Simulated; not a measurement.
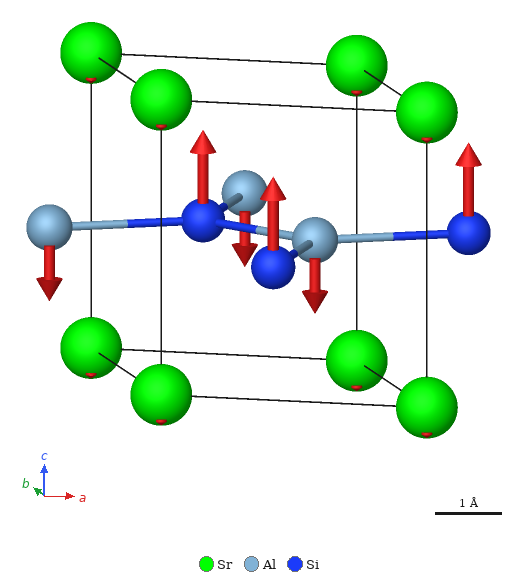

Normal modes of a crystal of SrAlSi, space group P-6m2 (No. 187), at the zone centre. The optical levels lie at 118, 164 (×2), 186, 439 (×2) cm⁻¹. One mode is drawn. Displacements are drawn as red arrows; their common scale and sign are arbitrary. The picture is a ball-and-stick view of the cell of the calculation, seen slightly off an axis. Only the shorter bonds are drawn.

The calculation used DFT LDA, scalar-relativistic, plane waves, PAW. (plane-wave cutoff 420 eV; k-point mesh 12 × 12 × 10; occupations fermi dirac; smearing width 0.15 eV; no spin polarisation)

The frequencies depend somewhat on the k-mesh and the smearing.

Question: To which level does it belong?

Answer: The level at 118 cm⁻¹. This is the A₂″ mode, the lowest optical level, infrared-active by symmetry. The Si sublattice moves against the Al and Sr sublattices, along c; the kinetic energy is shared as Si 63 %, Al 35 %, Sr 2 %. In this calculation the crystal has no gap, so free carriers would screen its infrared response.

Run time: the LDA phonon run behind this took 69 s on one thread (processor not recorded). The program was a development build.
